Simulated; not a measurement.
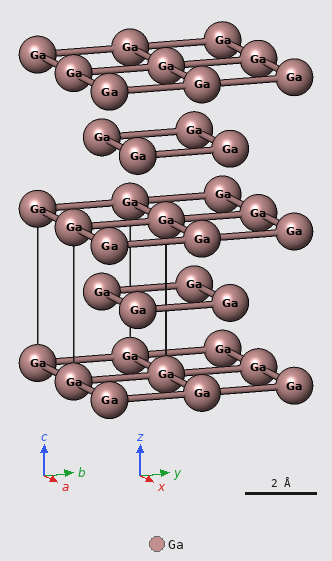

Energy scan for a crystal of Ga (I4/mmm), in which the cell is strained equally along x and y and separately along z, with the atoms kept at their fractional coordinates. x, y and z are the Cartesian axes of the input. The picture shows the reference cell. Style: ball-and-stick. Shown: the conventional cell (2 times the calculation's cell), repeated 2 × 2 × 2 with one cell outlined, slightly off an axis. Lengths and directions refer to the drawn axes.

All numbers below come from DFT PBEsol, scalar-relativistic, plane waves, PAW. Settings: plane-wave cutoff 420 eV; k-point mesh 24 × 24 × 24; occupations gaussian; smearing width 0.15 eV; no spin polarisation. Energies (free energies at the smearing named) are counted from the cell as listed in its source, which wasn't relaxed.

```
CELL_PARAMETERS angstrom
-1.40400 1.40400 2.22900
1.40400 -1.40400 2.22900
1.40400 1.40400 -2.22900
ATOMIC_POSITIONS crystal
Ga 0.00000 0.00000 0.00000
```

### What energies does the calculation give on a grid with rows −0.030, −0.015, 0.000, 0.015, 0.030 and columns −0.030, −0.015, 0.000, 0.015, 0.030 (strain along x and y; strain along z)?

Rows: strain along x and y; columns: strain along z; values in meV/atom.

```tsv
	−0.030	−0.015	0.000	0.015	0.030
−0.030	34.9	24.7	16.9	11.6	8.0
−0.015	16.0	9.4	4.6	1.9	1.1
0.000	4.4	1.3	0.0	0.0	1.5
0.015	−0.5	−0.7	1.0	4.1	8.2
0.030	1.0	3.4	7.4	12.9	19.6
```

In pairs of (strain along x and y; strain along z): the lowest computed point lies at (0.015, −0.015) (−0.7 meV/atom), the highest at (−0.030, −0.030) (34.9 meV/atom). The valley is tilted: raising the in-plane strain is made harder by raising the strain along z (cross term 0.83 of the geometric mean of the two curvatures). Over the ranges scanned the energy rises more along the first axis, the in-plane strain. The pressure runs from −3.9 GPa at (0.030, 0.030) to 7.4 GPa at (−0.030, −0.030).

As a map, interpolated between the computed points (dots):

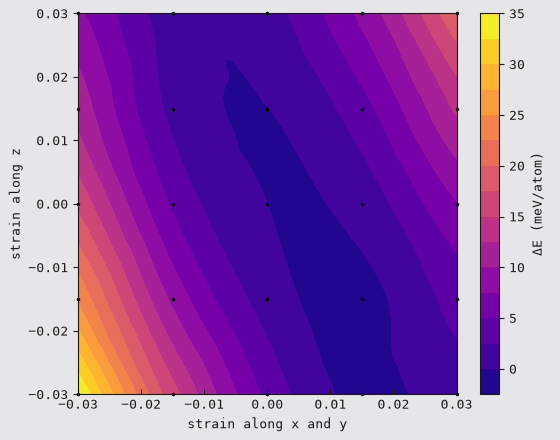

Cost: 24 of the runs behind this (PBEsol single point) took 9.1 to 20 s of wall time each (median 13 s), on one thread of Arm Neoverse V1 or Arm Neoverse V2. Launch command: `dft run input.yaml --threads 1 --pin off --max-ram 2560MiB --backend cpu --events-out ev --progress --plain --runs-dir out`. The hosts were shared, so the times are rough. The program was a development build.
